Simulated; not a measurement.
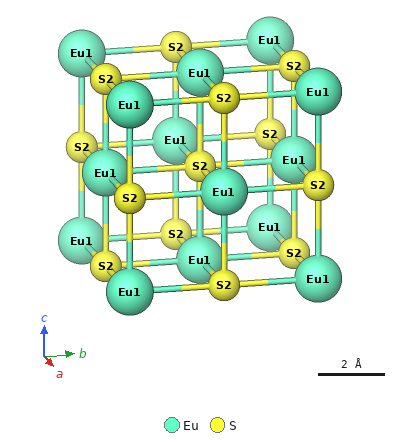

**Figure 1.** The input geometry (ball-and-stick view of the cell 4 times as large as that of the calculation, set on its symmetry axes, seen slightly off an axis; atoms are numbered from 1 in the order of the input).

# EuS: band-structure calculation

System: EuS (2 atoms in the cell).
Method: DFT, PBE, all-electron LAPW, scalar-relativistic, spin-polarised.

The structure derives from an entry of the Crystallography Open Database. Figures and captions count atoms from 1; the log counts them from 0 in places.

Input file
```yaml
crystal:
  lattice:
    - [0.0, 2.9785, 2.9785]
    - [2.9785, 0.0, 2.9785]
    - [2.9785, 2.9785, 0.0]
  atoms:
    - { symbol: Eu, position: [0.0, 0.0, 0.0], spin: 7.0 }
    - { symbol: S, position: [0.5, 0.5, 0.5] }
magnetization:
  spin_polarized: true
kpoints:
  mp_grid: { grid: [10, 10, 10] }
  band_path:
    path:
      - [0.0, 0.0, 0.0]
      - [0.5, 0.0, 0.5]
      - [0.625, 0.25, 0.625]
      - [0.375, 0.375, 0.75]
      - [0.0, 0.0, 0.0]
      - [0.5, 0.5, 0.5]
      - [0.5, 0.25, 0.75]
      - [0.5, 0.0, 0.5]
    npoints: 8
scf:
  occupations: { method: fermi_dirac, width: 0.05 }
hamiltonian:
  xc: pbe
  pseudopotentials: { kind: all_electron, lapw: { basis_error: 0.00025 } }
output:
  forces: true
  stress: true
  eigenvalues: true
  populations: true
  dos: { projected: true, de: 0.2, e_range: [-14, 8] }
```

Launched with:
```bash
dft run input.yaml --threads 1 --pin off --max-ram 3072MiB --backend cpu --events-out ev --progress --plain --runs-dir out
```

What the program printed
```
Eu: projections on atomic orbitals take those of the free atom 1s2 2s2 2p6 3s2 3p6 3d10 4s2 4p6 4d10 4f7 5s2 5p6 5d0 6s2, of charge +0.00 (hamiltonian.pseudopotentials.projection_atoms)
S: projections on atomic orbitals take those of the free atom 1s2 2s2 2p6 3s2 3p4, of charge +0.00 (hamiltonian.pseudopotentials.projection_atoms)
LAPW: plane waves up to 7.907 Å⁻¹, error target 2.5e-4 eV per atom; small_component_spin mean_spin; S in spheres of 1.211 Å, 14 of its electrons in bands, Dirac shells []; Eu in spheres of 1.768 Å, 33 of its electrons in bands, Dirac shells [] (how accurate: hamiltonian.pseudopotentials.lapw.basis_error, Limitations)
Engine: dft, aarch64-unknown-linux-gnu
Pseudopotentials: kind: all_electron
Pseudopotential: Eu, LAPW, valence charge 33, lapw/all_electron/scalar/gaussian/Eu, Koelling and Harmon's equation, gaussian nucleus
Pseudopotential: S, LAPW, valence charge 14, lapw/all_electron/scalar/gaussian/S, Koelling and Harmon's equation, gaussian nucleus
Functional definition: PBE
  parameter kappa = 0.804
  parameter beta = 0.06672455060314922
  exchange = pbe_x(kappa = kappa, mu = beta*pi^2/3)
  correlation = pbe_c(beta = beta)
Crystal: 2 atoms, lattice volume = 52.847 Å³
Basis set: ecut = 238.20186317551403 eV, 459 PW (Γ), exchange–correlation at level 2
Bands: 33, of which v1, the nominal top of the filled ones, is band 24 counted from 1 (23 counted from 0)
Symmetry: 48 space group operations
Space group: Fm-3m (ITA 225), of the structure as read, at distance tolerance 3.8e-5 Å
Magnetic group: BNS 225.116 (UNI 1618), of the structure as read, at distance tolerance 3.8e-5 Å
k-points: 47 of 1000
Non-local potential: Eu, projectors of the file, none
Non-local potential: S, projectors of the file, none
Initial density: superposition of atomic densities (chi_scale 0.1, normalization cell)
Starting moments: Σ|m| = 7 μB on 1 of 2 sites
Initial wavefunctions: plane waves of lowest kinetic energy (no species holds an atomic orbital)
Functional: x = pbe(κ = 0.804, μ = 0.2195149727645171), c = pbe(β = 0.06672455060314922)
iter 1 solved again at ethr=2.57e-3 eV; its pass at ethr=1.00e-1 eV (dr2=1.21e0 eV) is discarded
SCF iter   1: F=—  HF=-305938.603589 eV  |F-HF|=—  |Δ(HF+E_count)|=         —  Δρ=1.67e-2 (↑1.50e-2 ↓1.67e-2)  dr2=1.21e0  dr2_m=1.06e-3  M=6.986 μB ∫|m|=7.037 μB  β_m=0.30  ethr=2.57e-3  ⟨swp⟩=2.0  Hψ=18899  notcnv=0
Mixer restart at iter 1: flushing history
preconditioner: auto → Kerker (q_TF=auto, 2.675 Å⁻¹)  [metal: Δε(μ)=0.052 eV  Ē_g=12.088 eV  σ=0.050 eV  W_gap=0.25  n_scr=14 (ndim 8)  ℏωp=23.4 eV  f_vac=0.000  D(μ)=0.68/eV (n_scr^D=0)]
spin=Collinear: Kerker preconditioning applied to the charge; magnetization (m = ρ↑ − ρ↓) channel mixes plain (no charge-response kernel on spin).
SCF iter   2: F=—  HF=-305938.449616 eV  |F-HF|=—  |Δ(HF+E_count)|=   1.54e-1  Δρ=1.26e-2 (↑1.10e-2 ↓1.26e-2)  dr2=6.82e-1  dr2_m=6.95e-4  M=6.980 μB ∫|m|=7.048 μB  β_m=0.50  ethr=2.57e-3  ⟨swp⟩=2.0  Hψ=9181  notcnv=0
SCF iter   3: F=—  HF=-305938.326313 eV  |F-HF|=—  |Δ(HF+E_count)|=   1.23e-1  Δρ=5.91e-3 (↑5.06e-3 ↓5.91e-3)  dr2=1.48e-1  dr2_m=1.76e-4  M=6.974 μB ∫|m|=7.071 μB  β_m=0.60  ethr=1.45e-3  ⟨swp⟩=2.0  Hψ=9173  notcnv=0
SCF iter   4: F=—  HF=-305938.330710 eV  |F-HF|=—  |Δ(HF+E_count)|=   4.40e-3  Δρ=2.96e-3 (↑2.44e-3 ↓2.96e-3)  dr2=3.22e-2  dr2_m=9.65e-5  M=6.984 μB ∫|m|=7.103 μB  β_m=0.56  ethr=3.14e-4  ⟨swp⟩=2.0  Hψ=9500  notcnv=0
iter 5 solved again at ethr=2.61e-6 eV; its pass at ethr=6.86e-5 eV (dr2=1.23e-3 eV) is discarded
SCF iter   5: F=—  HF=-305938.329960 eV  |F-HF|=—  |Δ(HF+E_count)|=         —  Δρ=6.70e-4 (↑6.70e-4 ↓6.51e-4)  dr2=1.23e-3  dr2_m=2.05e-6  M=6.980 μB ∫|m|=7.110 μB  β_m=0.60  ethr=2.61e-6  ⟨swp⟩=2.0  Hψ=15312  notcnv=0
the basis was enlarged: its passes take 5.5 MiB over the memory plan, 2 of 2 planned eigensolver slots
SCF iter   6: F=—  HF=-305938.330743 eV  |F-HF|=—  |Δ(HF+E_count)|=   7.83e-4  Δρ=3.76e-4 (↑3.73e-4 ↓3.76e-4)  dr2=2.55e-4  dr2_m=2.46e-6  M=6.983 μB ∫|m|=7.115 μB  β_m=0.72  ethr=2.61e-6  ⟨swp⟩=3.0  Hψ=9168  notcnv=0
SCF iter   7: F=—  HF=-305938.331340 eV  |F-HF|=—  |Δ(HF+E_count)|=   5.97e-4  Δρ=1.53e-4 (↑1.53e-4 ↓1.46e-4)  dr2=5.60e-5  dr2_m=5.16e-7  M=6.985 μB ∫|m|=7.116 μB  β_m=0.86  ethr=5.43e-7  ⟨swp⟩=3.0  Hψ=9291  notcnv=0
SCF iter   8: F=—  HF=-305938.331519 eV  |F-HF|=—  |Δ(HF+E_count)|=   1.78e-4  Δρ=3.66e-5 (↑3.66e-5 ↓2.64e-5)  dr2=2.40e-6  dr2_m=7.99e-8  M=6.985 μB ∫|m|=7.117 μB  β_m=0.93  ethr=1.19e-7  ⟨swp⟩=3.0  Hψ=9435  notcnv=0
SCF iter   9: F=—  HF=-305938.331533 eV  |F-HF|=—  |Δ(HF+E_count)|=   1.45e-5  Δρ=1.33e-5 (↑1.33e-5 ↓7.34e-6)  dr2=4.16e-7  dr2_m=1.08e-8  M=6.986 μB ∫|m|=7.117 μB  β_m=0.96  ethr=5.10e-9  ⟨swp⟩=3.0  Hψ=9449  notcnv=0
SCF iter  10: F=—  HF=-305938.331535 eV  |F-HF|=—  |Δ(HF+E_count)|=   1.71e-6  Δρ=3.71e-6 (↑3.71e-6 ↓2.07e-6)  dr2=2.86e-8  dr2_m=7.12e-10  M=6.986 μB ∫|m|=7.117 μB  β_m=0.98  ethr=8.85e-10  ⟨swp⟩=3.0  Hψ=9444  notcnv=0
SCF iter  11: F=—  HF=-305938.331535 eV  |F-HF|=—  |Δ(HF+E_count)|=   1.39e-7  Δρ=1.92e-6 (↑1.92e-6 ↓1.32e-6)  dr2=1.04e-8  dr2_m=7.31e-11  M=6.986 μB ∫|m|=7.117 μB  β_m=0.99  ethr=6.08e-11  ⟨swp⟩=2.6  Hψ=9081  notcnv=0
SCF iter  12: F=-305938.331535 eV  HF=-305938.331535 eV  |F-HF|=1.22e-9  |Δ(HF+E_count)|=   1.47e-8  Δρ=5.92e-7 (↑5.31e-7 ↓5.92e-7)  dr2=1.11e-9  dr2_m=4.84e-12  M=6.986 μB ∫|m|=7.117 μB  ethr=2.20e-11  ⟨swp⟩=2.9  Hψ=9134  notcnv=0
SCF 1 converged in 12 iterations: F = -305938.331535 eV  dr2 = 1.11e-9
```

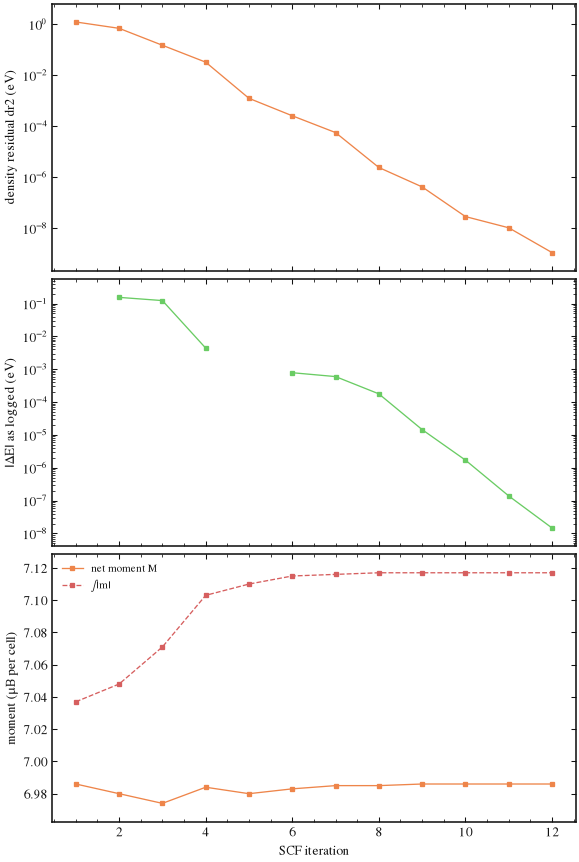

**Figure 2.** Convergence of the self-consistent field: density residual dr2, size of the energy change and magnetic moment against the SCF iteration. The residual falls at every step. The net moment stays at 7.0 μB per cell.

```
NSCF: frozen V_eff on 57 k-points
SCF converged after 12 iterations
Magnetization: 6.9857 μB (26.9928 up, 20.0072 down)
Absolute magnetization: 7.1168 μB (∫|ρ↑−ρ↓|)
Spin contamination: 0.0111 ħ² per cell (⟨S²⟩ above its minimum at these occupations)
Per-site moments (μB) at R_I (Å): [(6.913024684678646, 1.767947758677543), (-0.06532969214479056, 1.2105521969393482)]
Free energy (F): -305938.331535 eV
Harris-Foulkes:  -305938.331535 eV  (|F-HF|=1.22e-9)
Internal energy: -305938.321315 eV  (E = F + TS)
E sigma→0 (E₀):  -305938.326425 eV
Entropy (-TS):   -0.010220 eV (-5.110 meV/atom)
Fermi energy:    12.063243 eV
--- Per-component energies (eV) ---
  E_band       = -3812.302989
  E_kinetic    = 330793.484398
  E_xc         = -7321.142942
  E_electrostatic = -629410.662771  (all electrons and nuclei)
  E_smearing   = -0.010220  (= −TS)
  E_closure    = 0.000000  (closes the sum)
  E_atoms      = -305919.596374  (free atoms, spherical and without spin; not in F)
  Σ components = -305938.331535   (vs F -305938.331535, Δ=0.00e0)
  Basis errors (estimates in eV, not in F): energy 8.3e-5 per atom: plane waves 7.1e-5 (4.0e-5 summed), levels above the bands 2.3e-58, relativity 5.6e-8, radial functions 1.3e-5, core shells 9.9e-9; eigenvalues (radial functions only) 9.7e-7; not estimated: angular momenta, meshes, grids; target (lapw.basis_error) 2.5e-4; muffin-tin radii S 1.211 Å, Eu 1.768 Å
--- Forces (eV/Å), atoms counted from 1 ---
  atom   1  Eu     0.00000000    -0.00000000     0.00000000
  atom   2  S      0.00000000     0.00000000    -0.00000000
  max |Σ_I F_I| component: 3.68e-30 eV/Å
--- Stress (GPa, compression-positive) ---
       -2.393060       0.000000      -0.000000
        0.000000      -2.393060      -0.000000
       -0.000000      -0.000000      -2.393060
  P = ⅓ Tr σ = -2.3931 GPa (-23.931 kbar)
--- Band table (eV; the first three rows and the last of 94) ---
  k-point 0 ↑: bands = ["-243.8655", "-243.8655", "-243.8655", "-193.8680", "-138.6371", "-138.6371", "-138.6371", "-120.5125", "-120.5125", "-120.5125", "-120.5048", "-120.5048", "-29.3233", "-8.0818", "-8.0818", "-8.0818", "-1.3931", "9.3057", "9.3057", "9.3057", "11.6221", "11.7787", "11.7787", "11.7787", "12.0953", "12.0953", "12.0953", "12.9020", "13.1675", "13.1675", "13.1675", "14.0373", "14.0373"]
  k-point 1 ↑: bands = ["-243.8655", "-243.8655", "-243.8655", "-193.8680", "-138.6371", "-138.6371", "-138.6371", "-120.5125", "-120.5125", "-120.5125", "-120.5048", "-120.5048", "-29.3220", "-8.1157", "-8.0841", "-8.0841", "-1.3159", "8.9345", "9.1730", "9.1730", "11.6174", "11.7588", "11.7588", "11.7791", "11.9599", "11.9982", "11.9982", "13.1535", "13.3615", "13.3615", "13.5465", "14.4109", "14.4109"]
  k-point 2 ↑: bands = ["-243.8655", "-243.8655", "-243.8655", "-193.8680", "-138.6371", "-138.6371", "-138.6371", "-120.5125", "-120.5125", "-120.5125", "-120.5048", "-120.5048", "-29.3188", "-8.2023", "-8.0904", "-8.0904", "-1.1119", "8.1678", "8.8632", "8.8632", "11.6069", "11.7182", "11.7182", "11.7802", "11.8375", "11.8646", "11.8646", "13.3767", "13.8538", "13.8538", "14.6135", "15.3299", "15.3299"]
  k-point 46 ↓: bands = ["-238.4125", "-238.4125", "-238.4125", "-193.8843", "-138.6597", "-138.6597", "-138.6597", "-115.0928", "-115.0928", "-115.0708", "-115.0708", "-115.0708", "-26.2434", "-6.0451", "-5.9858", "-5.9737", "-0.8329", "8.2057", "8.4462", "8.6463", "13.5870", "15.0288", "16.1684", "16.2978", "16.3171", "16.3467", "16.4834", "16.6804", "16.7117", "16.8118", "17.1712", "18.0524", "19.1651"]
--- Löwdin populations: 2 sites ---
  site symbol       q [e]    m [muB]
     0     Eu     62.6814     7.0677
     1      S     16.2821    -0.0965
  spilling = 0.000463 (of n_electrons = 79.000000)
```

File populations.tsv
```
# site	symbol	l	j	q_up	q_dn
# orbitals = lowdin
# n_electrons = 79.000000
# spilling = 0.000463
# projection_atom_Eu: 1s2 2s2 2p6 3s2 3p6 3d10 4s2 4p6 4d10 4f7 5s2 5p6 5d0 6s2
# projection_atom_S: 1s2 2s2 2p6 3s2 3p4
0	Eu	0_1S	-	1.000000	1.000000
0	Eu	0_2S	-	0.999991	0.999991
0	Eu	0_3S	-	0.999886	0.999883
0	Eu	0_4S	-	0.998793	0.998772
0	Eu	0_5S	-	0.978970	0.981269
0	Eu	0_6S	-	0.190347	0.172209
0	Eu	1_2P	-	3.000000	3.000000
0	Eu	1_3P	-	2.999998	2.999998
0	Eu	1_4P	-	2.999930	2.999924
0	Eu	1_5P	-	2.991299	2.987275
0	Eu	2_3D	-	4.999998	4.999999
0	Eu	2_4D	-	4.999953	4.999979
0	Eu	2_5D	-	0.885492	0.642197
0	Eu	3_4F	-	6.829886	0.025336
1	S	0_1S	-	0.999923	0.999922
1	S	0_2S	-	0.994704	0.994631
1	S	0_3S	-	0.802418	0.808779
1	S	1_2P	-	2.999485	2.999465
1	S	1_3P	-	2.296246	2.386485
```

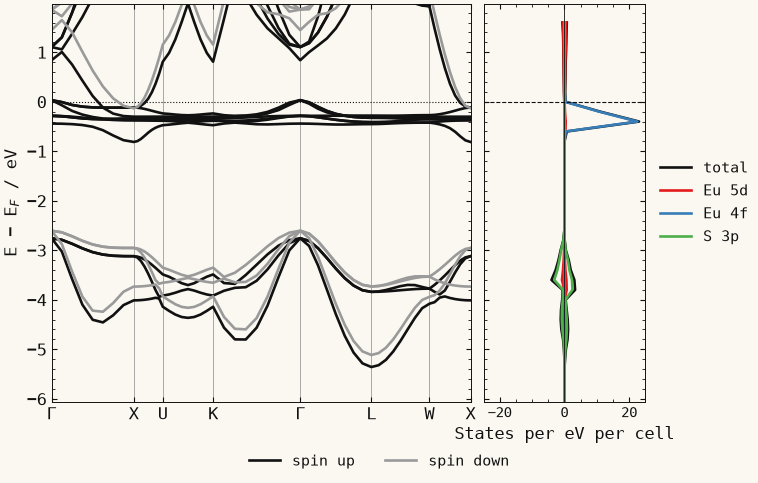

**Figure 3.** Band structure along Γ–X–U–K–Γ–L–W–X and density of states (projected on atomic shells), with energies from the Fermi level. Bands cross the Fermi level: a metal at this level of theory.

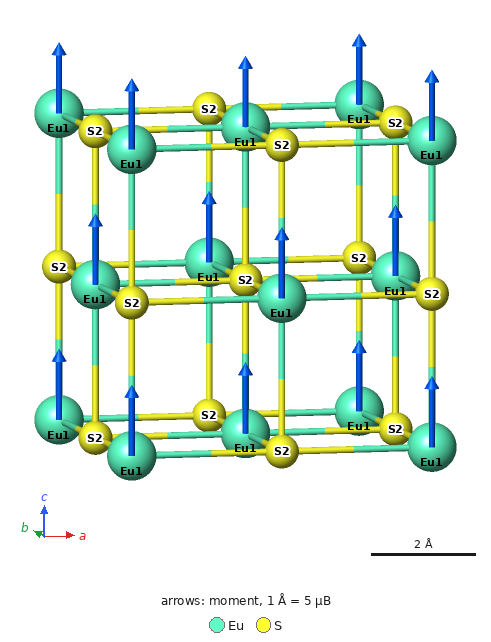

**Figure 4.** Magnetic moments of the sites as blue arrows (ball-and-stick view of the cell 4 times as large as that of the calculation, set on its symmetry axes, seen slightly off an axis; atoms are numbered from 1 in the order of the input); small moments hardly show. The run is collinear, so the axis drawn is arbitrary. Site moments: Eu1 (6.91 μB); S2 (−0.07 μB). They are counted near the atoms and needn't add up to the moment of the cell.

Key numbers

| quantity | value |
| --- | --- |
| outcome | converged |
| space group (tolerance 0.01 Å) | Fm-3m (225) |
| electrons in bands | 47 |
| free energy | −305938.3315 eV |
| Fermi energy | 12.063 eV |
| net moment of the cell | 6.99 μB |
| integrated absolute moment | 7.12 μB |
| pressure | −2.39 GPa |
| electronic character | metal |
| largest force (length of the vector) | under 0.001 eV/Å |
| hardware | 1 thread of an Arm (aarch64) CPU, shared host |
| wall time | 84 s |
| peak memory | 0.58 GiB |
